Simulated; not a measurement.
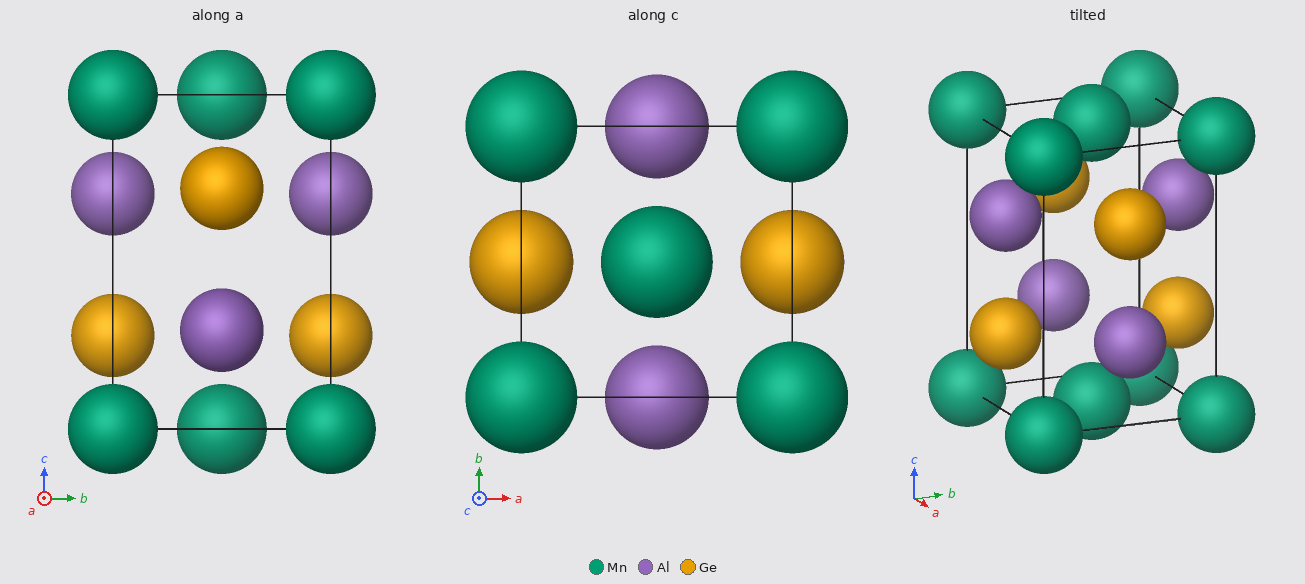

Spheres-only representation of a periodic structure, projected along the a axis, along the c axis and slightly off an axis. One conventional unit cell is framed, with atoms on its boundary repeated.

Size of the cell: a = 3.717 Å, b = 3.717 Å, c = 5.698 Å, α = 90.00°, β = 90.00°, γ = 90.00°.

Which compound is drawn?

Answer. MnAlGe. The cell holds 2 Mn, 2 Al, 2 Ge, counting shared atoms by their share.

Which space group does it belong to?

Answer. P4/nmm (No. 129), with Mn on 2a, Al on 2c and Ge on 2c.

Structure type?

Answer. PbFCl type.

The cell started as a structure as deposited in the Crystallography Open Database. It was relaxed at fixed volume with DFT PBE, scalar-relativistic, plane waves, PAW.

At this level of theory the cell isn't at rest (compressed, at 21 GPa), so its distances can differ from those at equilibrium, the more so the softer the solid.

Timing: the PBE fixed-volume relaxation behind this (6 atoms in its input) took 90 s on one thread (processor not recorded). The command was `dft run input.yaml --threads 1 --pin off --max-ram 2560MiB --backend cpu --events-out ev --progress --plain --runs-dir out`. The program was a development build.
